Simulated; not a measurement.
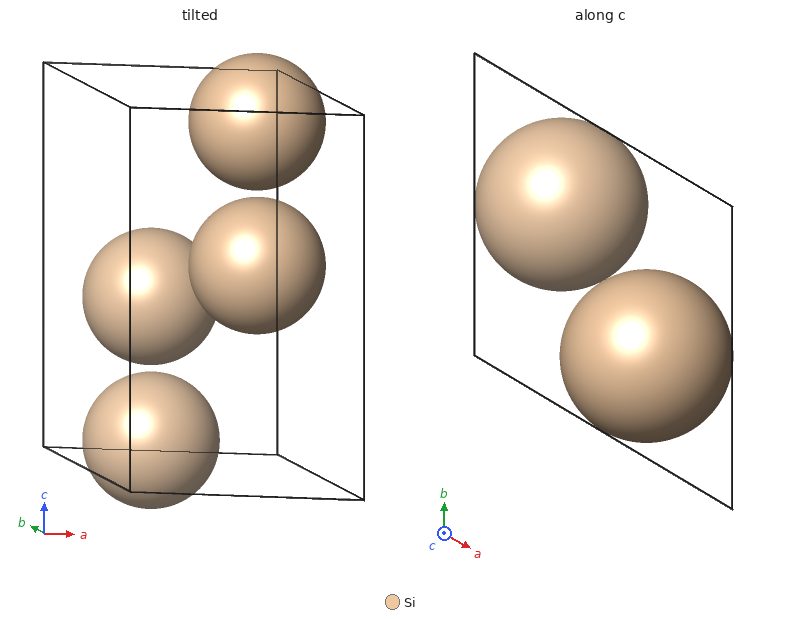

This space-filling model is shown slightly off an axis and along the c axis. One unit cell is framed, with atoms on its boundary repeated.

Si, a = 3.832 Å, b = 3.863 Å, c = 6.341 Å, α = 90.00°, β = 90.00°, γ = 120.81°. Strictly the space group is P2_1/m (No. 11, within 0.01 Å). It is a distorted form of a primitive hexagonal structure, space group P6_3/mmc (No. 194) within 0.25 Å: hexagonal diamond (lonsdaleite type). Starting structure: a structure listed in the Materials Project. The cell was then strained or its atoms displaced on purpose. A calculation with the program used it as input.

This one geometry was computed with an electronic-structure code (DFT, plane waves, PAW) at three levels of theory: PBE, HSE06 and r2SCAN. It was relaxed with r2SCAN and then strained.

Question: How does the band gap change with the level of theory?

Answer: PBE: a gap of 0.22 eV, indirect; r2SCAN: a gap of 0.39 eV, indirect; HSE06: a gap of 0.76 eV, indirect.

Question: Collect the results in a table.

Answer:
| level | cutoff (eV) | k-mesh of the run's cell | gap (eV) | pressure (GPa) |
| --- | --- | --- | --- | --- |
| PBE | 420 | 12×12×4 | 0.22 | 1.3 |
| HSE06 | 420 | 6×6×4 | 0.76 | -0.2 |
| r2SCAN | 500 | 12×12×4 | 0.39 | 0.0 |

Gaps are taken on the k-mesh, the band path or extra points of each run.

Wall-clock times with 4 atoms in the input: PBE single point, 7 s; r2SCAN single point, 17 s; HSE06 single point, 84 s. They ran on 4 threads of Arm Neoverse N1. Launch command: `dft run input.yaml --threads 4 --pin off --max-ram 3686MiB --backend cpu --events-out ev --progress --plain --runs-dir out`. This isn't a like-for-like benchmark. The hosts were shared, so the times are rough. The program was a development build.
